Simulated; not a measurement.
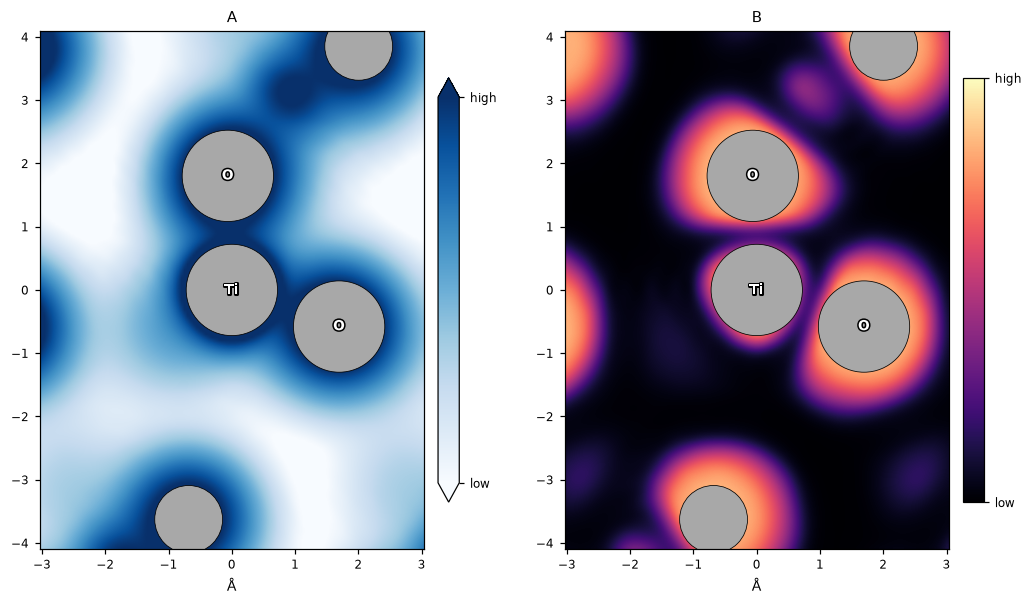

TiO2: 2 fields on the (101̄) plane of the conventional cell, with unlabelled colour scales. Grey discs cover the atomic cores.

Space group P3₁21; a cell that goes back to a database of computed crystals (as listed there, or changed since), not necessarily the ambient phase.

Level of theory: Kohn-Sham DFT of a periodic cell, PBEsol with D3(BJ), built-in PAW.

### Match the panels to the quantities (electron localisation function and valence pseudo-density).

Panel A: valence pseudo-density. Panel B: electron localisation function. From the grid: Ti–O (1.81 Å): ρ at the midpoint is about 1 e/Å³; the ELF peaks at about 0.80 in the valence shell of O, 0.6 Å from its nucleus, and is about 0.25 at the midpoint: no shared electron pair shows on this line.

The PBEsol+D3(BJ) cell relaxation behind this (9 atoms in its input) needed 79 s of wall time on 4 threads of Arm Neoverse V2, with a peak memory of 0.56 GiB. The host was shared, and the program was a development build.
